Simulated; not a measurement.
System: Al, space group P6_3/mmc (No. 194).

Structure:
```
CELL_PARAMETERS angstrom
-2.82220 0.00000 0.00000
-1.41110 -2.44410 0.00000
0.00000 0.00000 18.52412
ATOMIC_POSITIONS crystal
Al 0.00000 0.00000 0.68750
Al 0.00000 0.00000 0.18750
Al 0.33333 0.33333 0.81250
Al 0.33333 0.33333 0.31250
Al 0.00000 0.00000 0.93750
Al 0.00000 0.00000 0.43750
Al 0.66667 0.66667 0.06250
Al 0.66667 0.66667 0.56250
```

Computed with an electronic-structure code: rigid slide of a crystal across a plane by tilting cell vector c, one fault a cell, unrelaxed, by plane-wave density functional theory with PAW datasets, free energies less that of the undisturbed cell; scalar-relativistic. Level: r2SCAN, no spin polarisation.

| setting | value |
| --- | --- |
| wave cutoff | 500 eV |
| k mesh | 19×19×3 |
| occupations | Gaussian |
| smearing width | 0.15 eV |
| k shift | (0, 0, 0) (mesh steps) |
| start | relaxed |
| height of the cut | 0 (fraction of cell vector c) |
| slip vector | (1, 0) (multiples of cell vectors a and b) |

The points at slip 0.6 and 0.8 follow from computed ones by symmetry.

Describe the result: the fault energy and shear traction against slip. The slip takes the values 0.0, 0.1, 0.2, 0.3, 0.4, 0.5, 0.6, 0.8.

The highest fault energy among the points, a lower bound to the barrier to rigid slip along this vector, is 652 mJ/m² at slip 0.5; no local minimum, hence no metastable fault, shows among the points. The shear traction goes from 0.00 GPa at slip 0.0 to −6.75 GPa at 0.8, not monotonically, with a high of 7.00 GPa at 0.3.

| slip (fraction of the slip vector) | fault energy (mJ/m²) | shear traction (GPa) |
| --- | --- | --- |
| 0.0 | 0.0 | 0.00 |
| 0.1 | 59.4 | 4.07 |
| 0.2 | 216.8 | 6.75 |
| 0.3 | 417.2 | 7.00 |
| 0.4 | 585.7 | 4.51 |
| 0.5 | 652.4 | 0.03 |
| 0.6 | 585.7 | −4.51 |
| 0.8 | 216.8 | −6.75 |

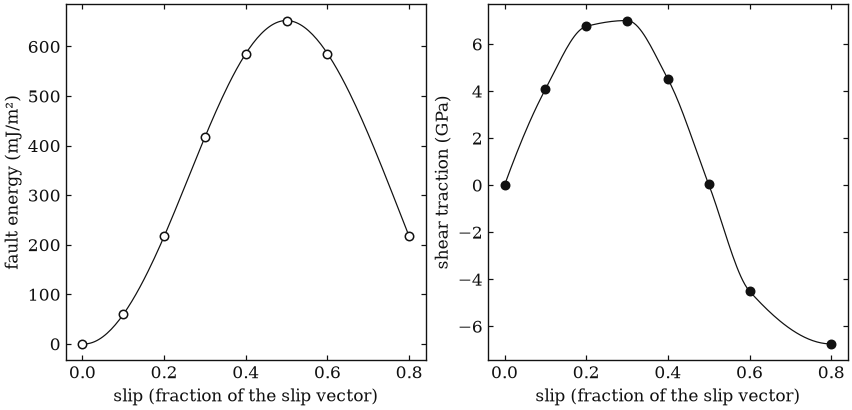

Timing: 6 of the runs behind this (r2SCAN single point; inputs of 8 atoms) needed 12 s to 2 min of wall time each (median 96 s), on 2 threads of Intel Xeon Platinum 8259CL (Skylake/Cascade Lake). Launch command: `dft run input.yaml --threads 2 --pin off --max-ram 5120MiB --backend cpu --events-out ev --progress --plain --runs-dir out`. The hosts were shared, so the times are rough. The program was a development build.
